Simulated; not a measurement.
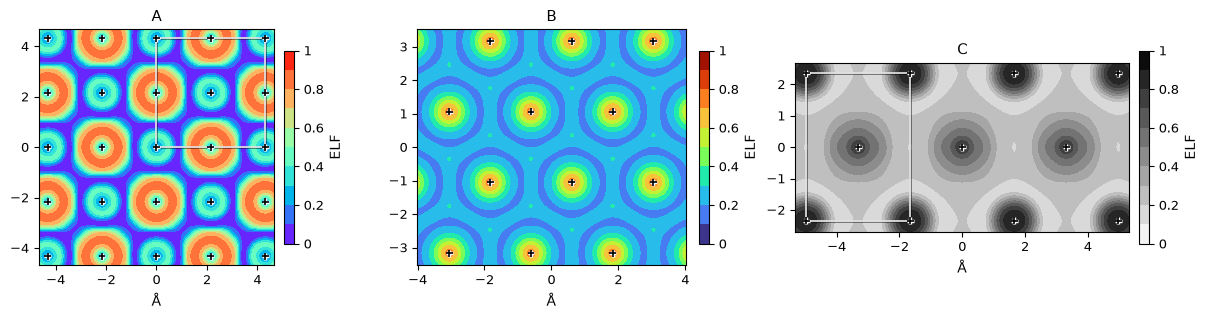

The ELF of 3 systems, each on a plane through atoms (crosses mark nuclei in the plane).

All numbers below come from DFT, PBE, PAW, plane waves, scalar-relativistic.

System 1: MnHg, the (011̄) plane of the conventional cell. Space group Pm-3m; spin-polarised.

```
Mn Hg
1.0
     3.31500    0.00000    0.00000
     0.00000    3.31500    0.00000
     0.00000    0.00000    3.31500
Mn Hg
1 1
Cartesian
  1.6575 1.6575 1.6575
  0.0000 0.0000 0.0000
```

System 2: MgO, the (001) plane of the conventional cell. Space group Fm-3m; computed pressure about −6 GPa in this cell.

System 3: Ni, the (111) plane of the calculation cell. Space group Fm-3m; computed pressure about 12 GPa in this cell; computed without spin polarisation.

```yaml
crystal:
  lattice:
    - [3.45000, 1.72500, 1.72500]
    - [1.72500, 3.45000, 1.72500]
    - [1.72500, 1.72500, 3.45000]
  atoms:
    - { symbol: Ni, position: [0.00000, 0.00000, 0.00000] }
    - { symbol: Ni, position: [0.50000, 0.50000, 0.50000] }
```

> Match each panel to its system.

Panel A is system 2, MgO: the plane holds Mg and O. Mg–O (2.16 Å): the ELF peaks at about 0.85 in the valence shell of O, 0.6 Å from its nucleus, and is about 0.35 at the midpoint (a largely ionic contact). Panel B is system 3, Ni: the plane holds Ni. Ni–Ni (2.44 Å): the ELF is about 0.25 at the midpoint (no shared electron pair shows on this line). Panel C is system 1, MnHg: the plane holds Mn and Hg. Mn–Hg (2.87 Å): the ELF is about 0.30 at the midpoint (no shared electron pair shows on this line).

Timing: 3 timed runs behind this (inputs of 2 atoms) needed 0.64 to 4.7 s of wall time each, on 2 threads of Arm Neoverse V1. Launch command: `dft run input.yaml --threads 2 --pin off --max-ram 5120MiB --backend cpu --events-out ev --progress --plain --runs-dir out`. The hosts were shared, and the program was a development build.
